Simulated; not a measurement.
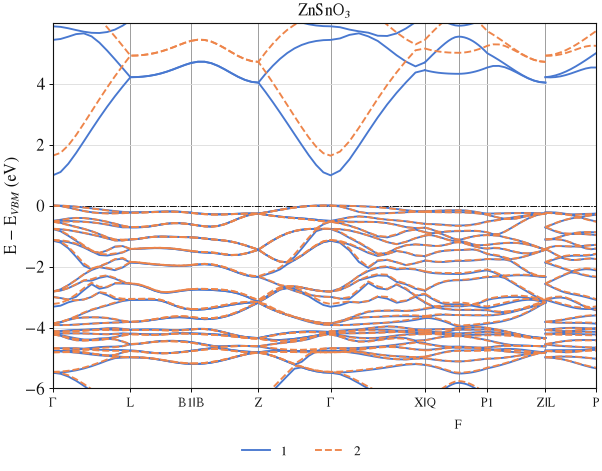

Band structures of ZnSnO$_{3}$, space group R3c (No. 161), 10 atoms in the primitive cell (a = 5.351 Å, c = 14.224 Å (hexagonal axes)), by two methods on the same cell. Each is counted from its own valence-band top.

Which curve is which? The methods: r2SCAN, PBEsol.

Answer. 1 is PBEsol; 2 is r2SCAN. PBEsol gives a gap of 0.99 eV along the path and r2SCAN gives a gap of 1.64 eV along the path.

Settings. PBEsol: built-in PAW, no spin polarisation, no spin-orbit coupling, 6×6×6 k mesh, 420 eV cutoff, Fermi-Dirac smearing of 0.05 eV. r2SCAN: built-in PAW, no spin polarisation, no spin-orbit coupling, 6×6×6 k mesh, 500 eV cutoff, Fermi-Dirac smearing of 0.05 eV.

In reduced coordinates of the cell that was run, L is (0.5, 0, 0), B1 is (0.5, 0.237, −0.237), B is (0.763, 0.5, 0.237), Z is (0.5, 0.5, 0.5), X is (0.369, 0, −0.369), Q is (0.631, 0.369, 0), F is (0.5, 0.5, 0), P1 is (0.631, 0.631, 0.237) and P is (0.763, 0.369, 0.369). The cell is at −7 GPa in PBEsol and −8 GPa in r2SCAN. The PAW data sets were made with another functional. LDA, GGA and most meta-GGA functionals understate gaps. The cell comes from a database of computed structures, and whether it is the stable form of this composition wasn't checked.

Wall times with 10 atoms in the input: PBEsol band structure, 42 s; r2SCAN band structure, 48 s. They ran on 4 threads of Intel Xeon at 2.5 GHz (Skylake/Cascade Lake). Launch command: `dft run input.yaml --threads 4 --pin off --max-ram 11264MiB --backend cpu --events-out ev --progress --plain --runs-dir out`. Each time covers all that its run computed. The hosts were shared, and the program was a development build.
